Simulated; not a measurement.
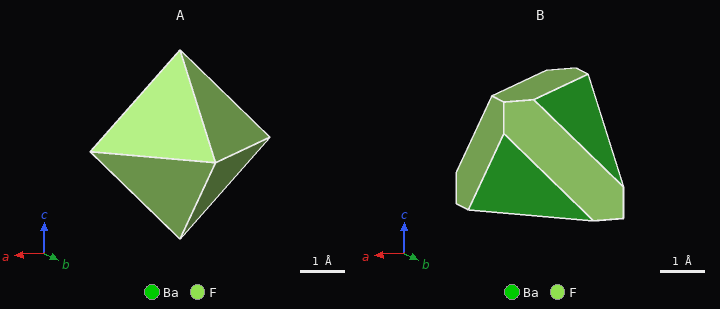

Computed Voronoi cells of the 2 sites of this structure, drawn to one scale and in one orientation; each face has the colour of the neighbour behind it.

BaF2, space group Fm-3m (No. 225), a = 5.865 Å, b = 5.865 Å, c = 5.865 Å, α = 90.00°, β = 90.00°, γ = 90.00°

```csv
site,Wyckoff,x,y,z
Ba,4a,0.0000,0.0000,0.0000
F,8c,0.2500,0.7500,0.7500
```

Source: the end point of a relaxation (final pressure about 16 GPa) with DFT PBE, scalar-relativistic, plane waves, PAW.

Question: Which cell belongs to which site?

Answer: A is Ba (8 faces above 1 % of the solid angle, 14.2 Å³, facing only F); B is F (10 faces above 1 % of the solid angle, 18.1 Å³, facing F 50 %, Ba 50 %).

Time and hardware: the PBE cell relaxation behind this (3 atoms in its input) needed 18 s on one thread of Arm Neoverse N1, with a peak memory of 0.34 GiB. The host was shared with other jobs. The program was a development build.
